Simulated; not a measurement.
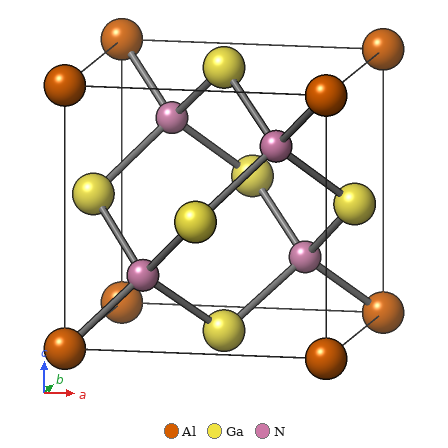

System: AlGa₃N₄, space group P-43m (No. 215). The picture shows the conventional cell.

Input of the run:
```
crystal:
  lattice:
    - [4.426971204, 0.0, 0.0]
    - [0.0, 4.426971204, 0.0]
    - [0.0, 0.0, 4.426971204]
  atoms:
    - { symbol: Al, position: [0.0, 0.0, 0.0] }
    - { symbol: Ga, position: [0.5, 0.5, 0.0] }
    - { symbol: Ga, position: [0.5, 0.0, 0.5] }
    - { symbol: Ga, position: [0.0, 0.5, 0.5] }
    - { symbol: "N", position: [0.7548198299, 0.7548198299, 0.2451801701] }
    - { symbol: "N", position: [0.7548198299, 0.2451801701, 0.7548198299] }
    - { symbol: "N", position: [0.2451801701, 0.7548198299, 0.7548198299] }
    - { symbol: "N", position: [0.2451801701, 0.2451801701, 0.2451801701] }
basis:
  ecutwfc: 420
kpoints:
  mp_grid: { grid: [6, 6, 6] }
hamiltonian:
  xc: lda
scf:
  occupations: { method: fixed }
output:
  eigenvalues: true
phonons:
  method: dfpt
  dielectric: true
  rigid_motions: translations
  eigenvectors: true
```

Launched with:
```bash
dft run input.yaml --threads 2 --pin off --max-ram 6144MiB --backend cpu --events-out ev --progress --plain --runs-dir out
```

Method: infrared-active and silent optical phonons at the zone centre of an insulator with atoms at rest in the given cell, intensity summed over the level, zero macroscopic field, imaginary frequencies are negative; PAW. Level: LDA, no spin polarisation.

- wave cutoff: 420 eV
- k mesh: 6×6×6
- occupations: fixed
- pressure: 0 GPa

What does the calculation give for the infrared spectrum of the zone-centre phonons?

The strongest infrared line is at 575.2 cm⁻¹, followed by 666.8 (26 % of it).

```csv
frequency (cm⁻¹),degeneracy,infrared ((D/Å)²/amu)
194.1,3,0
238.3,3,0.345
418.0,3,5.46
575.2,3,131
611.4,3,0
666.8,3,33.9
690.6,2,0
708.6,1,0
```

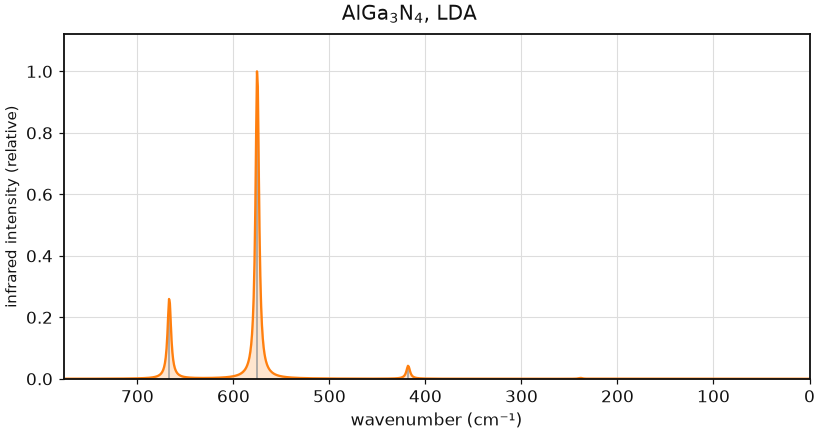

Lines are broadened by Lorentzians of 4.4 cm⁻¹ full width; the spectrum is scaled to its strongest line. These are zero-field (TO) frequencies; inactive modes don't show.

Caveats: response not fully shown to be converged on the k mesh.

A run of the LDA phonon calculation behind this took 4.8 min of wall time on 2 threads of Intel Xeon at 2.5 GHz (Skylake/Cascade Lake), with a peak memory of 1.8 GiB. The host was shared with other jobs. The program was a development build.
